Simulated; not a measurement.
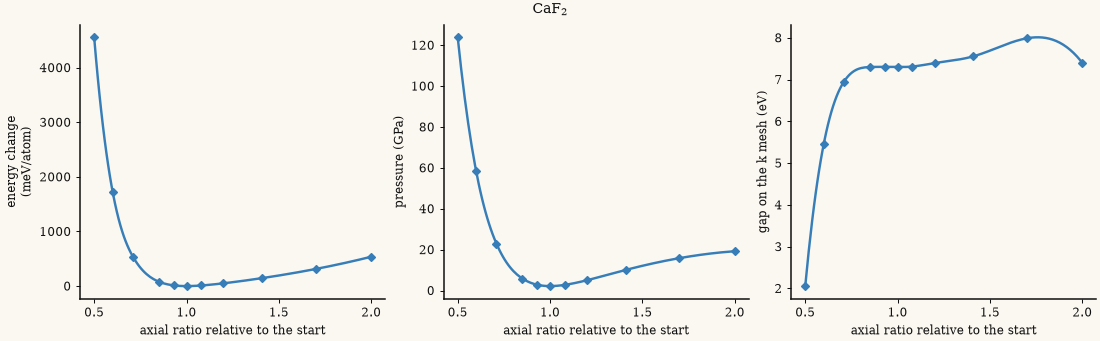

The figure shows the energy change, pressure and gap on the k mesh against relative axial ratio for CaF₂, space group Fm-3m (No. 225).

Cell as given: a = 3.863 Å, b = 3.863 Å, c = 3.863 Å, α = 60.00°, β = 60.00°, γ = 60.00°; 3 atoms.

Computed with an electronic-structure code: deformation of a crystal at fixed volume, lengths along the axis scaled against those across it, fractional coordinates fixed, by plane-wave density functional theory with PAW datasets, free energies less that of the undisturbed cell, pressure positive in compression; scalar-relativistic. Level: PBE, no spin polarisation.

| setting | value |
| --- | --- |
| wave cutoff | 420 eV |
| k mesh | 8×8×8 |
| occupations | Gaussian |
| smearing width | 0.05 eV |
| k shift | (0, 0, 0) (mesh steps) |
| start | as given |
| path | trigonal |
| axis direction | (0.5774, 0.5774, 0.5774) (Cartesian unit vector) |

Give the values behind the plot as a table.

```json
{"axial ratio relative to the start": "0.50", "energy change (meV/atom)": "4556", "pressure (GPa)": "124", "gap on the k mesh (eV)": "2.056"}
{"axial ratio relative to the start": "0.60", "energy change (meV/atom)": "1728", "pressure (GPa)": "58", "gap on the k mesh (eV)": "5.454"}
{"axial ratio relative to the start": "0.71", "energy change (meV/atom)": "538", "pressure (GPa)": "23", "gap on the k mesh (eV)": "6.953"}
{"axial ratio relative to the start": "0.85", "energy change (meV/atom)": "81", "pressure (GPa)": "6", "gap on the k mesh (eV)": "7.300"}
{"axial ratio relative to the start": "0.93", "energy change (meV/atom)": "13", "pressure (GPa)": "3", "gap on the k mesh (eV)": "7.303"}
{"axial ratio relative to the start": "1.00", "energy change (meV/atom)": "0", "pressure (GPa)": "2", "gap on the k mesh (eV)": "7.299"}
{"axial ratio relative to the start": "1.08", "energy change (meV/atom)": "11", "pressure (GPa)": "3", "gap on the k mesh (eV)": "7.312"}
{"axial ratio relative to the start": "1.20", "energy change (meV/atom)": "51", "pressure (GPa)": "5", "gap on the k mesh (eV)": "7.394"}
{"axial ratio relative to the start": "1.41", "energy change (meV/atom)": "146", "pressure (GPa)": "10", "gap on the k mesh (eV)": "7.556"}
{"axial ratio relative to the start": "1.70", "energy change (meV/atom)": "314", "pressure (GPa)": "16", "gap on the k mesh (eV)": "7.988"}
{"axial ratio relative to the start": "2.00", "energy change (meV/atom)": "538", "pressure (GPa)": "19", "gap on the k mesh (eV)": "7.401"}
```

Limits of the calculation: reference crystal is not relaxed.

Run times: 11 of the runs behind this (PBE single point; inputs of 3 atoms) took 1.6 to 2.9 s of wall time each (median 2.6 s), on one thread of Arm Neoverse V1. Launch command: `dft run input.yaml --threads 1 --pin off --max-ram 2560MiB --backend cpu --events-out ev --progress --plain --runs-dir out`. The hosts were shared, so the times are rough. The program was a development build.
